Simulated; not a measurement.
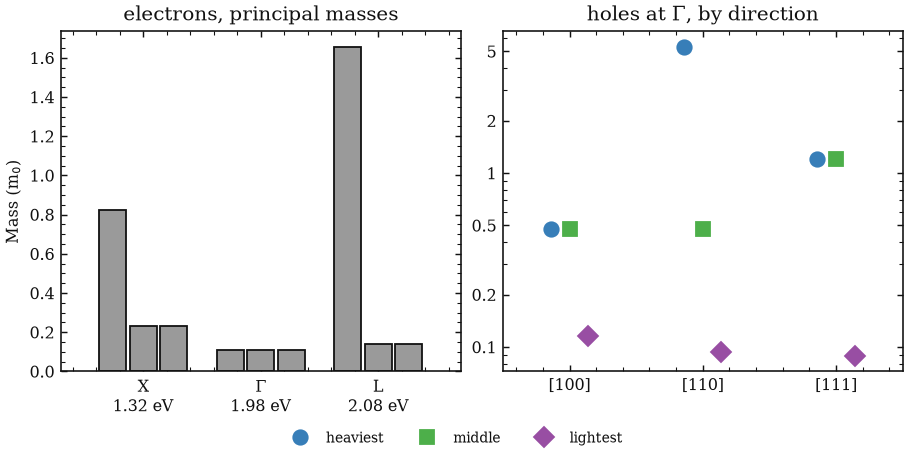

Effective masses at the band extrema of zincblende AlAs, space group F-43m (No. 216), 2 atoms in the primitive cell, in a cell relaxed beforehand (cubic a = 5.629 Å), in units of the free-electron mass, from finite differences of the levels. Left, the three principal masses of each conduction valley, with its energy above the valence top; right, the masses of the bands that meet at the valence top.

LDA, built-in PAW set, no spin polarisation, no spin-orbit coupling, 8×8×8 k mesh, 420 eV cutoff.

What are the masses of the lowest valley?

It lies at X, 1.32 eV above the valence top, with one mass of 0.823 and two of 0.233. Its 3 equivalent valleys give a density-of-states mass N^(2/3) (m1 m2 m3)^(1/3) = 0.738, and averaged over them a conductivity mass 3/(1/m1 + 1/m2 + 1/m3) = 0.306.

How do the hole masses depend on direction?

Along [100] 0.475, 0.475 and 0.115; along [110] 5.33, 0.475 and 0.0943; along [111] 1.21, 1.21 and 0.0889.

```csv
valley,energy (eV),valleys,m1,m2,m3
X,1.32,3,0.823,0.233,0.233
Γ,1.98,1,0.109,0.109,0.109
L,2.08,4,1.65,0.14,0.14
```

Spin-orbit coupling is left out, which matters for As. The PAW data sets were made with another functional. LDA, GGA and most meta-GGA functionals understate gaps. Without spin-orbit coupling the bands that meet at the top aren't the heavy and light holes of experiment. An understated gap makes light masses too light.

Time and hardware: the run behind this (2 atoms in its input) took 4.4 s of wall time on one thread of Arm Neoverse V1, with a peak memory of 0.26 GiB. Launch command: `dft run input.yaml --threads 1 --pin off --max-ram 3072MiB --backend cpu --events-out ev --progress --plain --runs-dir out`. The host was shared, and the program was a development build.
